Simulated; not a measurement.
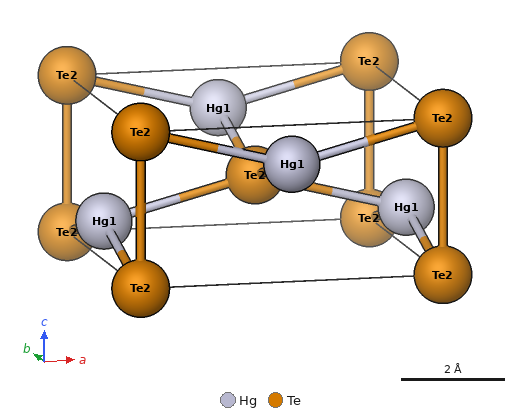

This is a symmetric starting cell of HgTe. Style: ball-and-stick. Shown: the conventional cell (2 times the calculation's cell), slightly off an axis. Lengths and directions refer to the drawn axes.

Computed with DFT PBE, scalar-relativistic, plane waves, PAW. Settings: plane-wave cutoff 420 eV; k-point mesh 16 × 16 × 16; occupations gaussian; smearing width 0.1 eV; no spin polarisation.

The variant: The cell is strained by +6.0 % along [1 −1 0], +4.4 % along [1 1 0], +3.7 % along c (volume +14.7 %), the atoms keeping their fractional coordinates. No relaxation follows. The starting cell wasn't computed here and needn't be at equilibrium, so the pressure needn't be due to the change alone.

Question: What is the effect?

Answer: The pressure is −3.9 GPa (not all of it need come from the change, since the unchanged cell can be under pressure at this level too). The principal stresses (compression positive) are −3.6 GPa along c, −3.9 GPa along [1 1 0], −4.3 GPa along [1 −1 0]. All forces vanish by symmetry. Near-neighbour distances before and after: Hg–Te 3.144 → 3.304 Å, Te–Te 3.119 → 3.234 Å. The space group (tolerance 0.01 Å) goes from I-4m2 (No. 119) to F222 (No. 22).

Drawn alike, the variant:

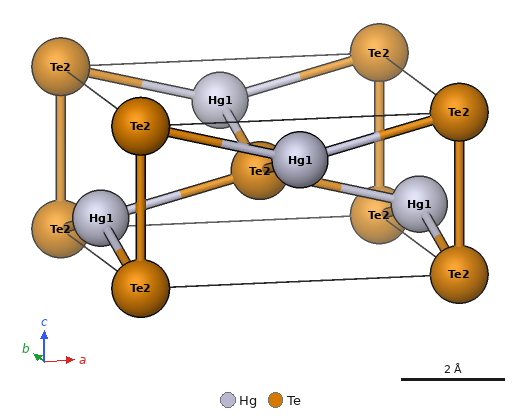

Time and hardware: the PBE single point behind this (2 atoms in its input) took 2.2 min on one thread (processor not recorded). Command: `dft run input.yaml --threads 1 --pin off --max-ram 1331MiB --backend cpu --events-out ev --progress --plain --runs-dir out`. The program was a development build.
